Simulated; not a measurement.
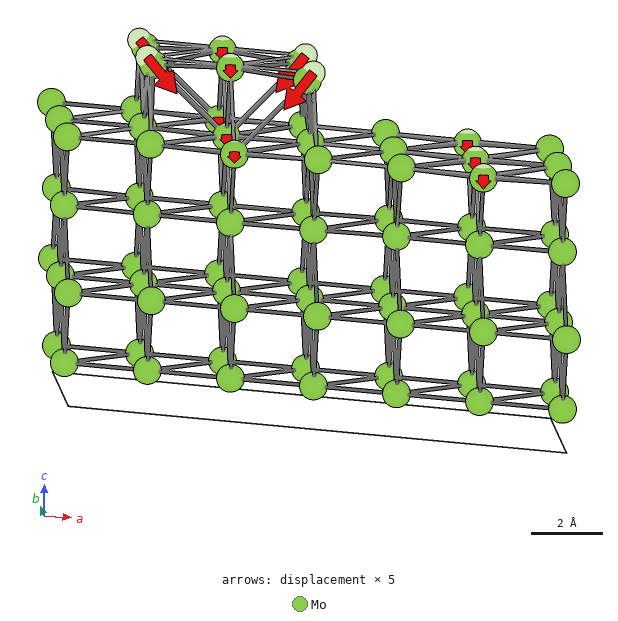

This is a constrained relaxation of a slab of composition Mo (cut from the Im-3m phase). The starting structure is drawn faded, the final one solid; red arrows show the displacements, magnified 5 times.

The picture is a ball-and-stick view of the 1 × 2 repeat of the cell, outlined in the plane, without the vacuum (origin shifted), seen from a free direction.

Case: stripe over 3 of 6 cells, two steps. 12 atoms are held fixed.

The calculation used DFT PBE, scalar-relativistic, plane waves, PAW.

Input file:
```yaml
crystal:
  lattice:
    - [16.4221350404, 0.0, 0.0]
    - [-1.8246816712, 2.5804895664, 0.0]
    - [0.0, 0.0, 20.9390780747]
  atoms:
    - { symbol: Mo, position: [0.0, 0.0, 0.0716363918] }
    - { symbol: Mo, position: [0.0, 0.5, 0.1783636082] }
    - { symbol: Mo, position: [0.1666666667, 1.0, 0.0716363918] }
    - { symbol: Mo, position: [0.1666666667, 0.5, 0.1783636082] }
    - { symbol: Mo, position: [0.3333333333, 1.0, 0.0716363918] }
    - { symbol: Mo, position: [0.3333333333, 0.5, 0.1783636082] }
    - { symbol: Mo, position: [0.5, 0.0, 0.0716363918] }
    - { symbol: Mo, position: [0.5, 0.5, 0.1783636082] }
    - { symbol: Mo, position: [0.6666666667, 1.0, 0.0716363918] }
    - { symbol: Mo, position: [0.6666666667, 0.5, 0.1783636082] }
    - { symbol: Mo, position: [0.8333333333, 1.0, 0.0716363918] }
    - { symbol: Mo, position: [0.8333333333, 0.5, 0.1783636082] }
    - { symbol: Mo, position: [0.0, 0.0, 0.2850908247] }
    - { symbol: Mo, position: [0.0, 0.5, 0.3918180412] }
    - { symbol: Mo, position: [0.1666666667, 0.0, 0.2850908247] }
    - { symbol: Mo, position: [0.1666666667, 0.5, 0.3918180412] }
    - { symbol: Mo, position: [0.3333333333, 0.0, 0.2850908247] }
    - { symbol: Mo, position: [0.3333333333, 0.5, 0.3918180412] }
    - { symbol: Mo, position: [0.5, 0.0, 0.2850908247] }
    - { symbol: Mo, position: [0.5, 0.5, 0.3918180412] }
    - { symbol: Mo, position: [0.6666666667, 0.0, 0.2850908247] }
    - { symbol: Mo, position: [0.6666666667, 0.5, 0.3918180412] }
    - { symbol: Mo, position: [0.8333333333, 0.0, 0.2850908247] }
    - { symbol: Mo, position: [0.8333333333, 0.5, 0.3918180412] }
    - { symbol: Mo, position: [0.0, 0.0, 0.4985452577] }
    - { symbol: Mo, position: [0.1666666667, 0.0, 0.4985452577] }
    - { symbol: Mo, position: [0.3333333333, 0.0, 0.4985452577] }
basis:
  ecutwfc: 420
kpoints:
  mp_grid: { grid: [3, 16, 1] }
hamiltonian:
  xc: pbe
scf:
  occupations: { method: gaussian, width: 0.1 }
output:
  forces: true
  eigenvalues: true
  populations: true
  write_density: true
  write_potential: true
  elf: true
  volumetric_format: npy
relax:
  adjacent_minimum: "off"
  f_tol: 0.02
  max_steps: 45
  constraints: [{ sites: [0, 1, 2, 3, 4, 5, 6, 7, 8, 9, 10, 11] }]
efield:
  axis: 3
  dipole_correction: true
  ramp_width: 0.04
```

Command:
```bash
dft run input.yaml --threads 4 --pin off --max-ram 11264MiB --backend cpu --events-out ev --progress --plain --runs-dir out
```

What did the optimiser do to the structure, and how much energy did it gain?

Answer. The energy falls by 0.653 eV per cell of the calculation in 5 geometry steps. Largest force component left free by the constraints: 1.5 eV/Å at the start, 0.0062 eV/Å at the end. The largest moves, 0.27 Å, are those of Mo25 and Mo27. Mo25 goes at 39° to the normal (−c side). The cell stays as it was. Near-neighbour distances that change, for instance: Mo16–Mo25 3.160 → 2.935 Å, Mo14–Mo25 2.737 → 2.574 Å, Mo25–Mo26 2.737 → 2.602 Å, Mo21–Mo22 2.737 → 2.667 Å. Bond angles that change, for instance: Mo14–Mo25–Mo26 109.5° → 118.3°, Mo25–Mo26–Mo27 180.0° → 174.0°, Mo14–Mo25–Mo14 70.5° → 75.7°. The run took 9.6 min on 4 threads of Intel(R) Xeon(R) 6975P-C (Granite Rapids), with other jobs on the host, peak memory 5.8 GiB.
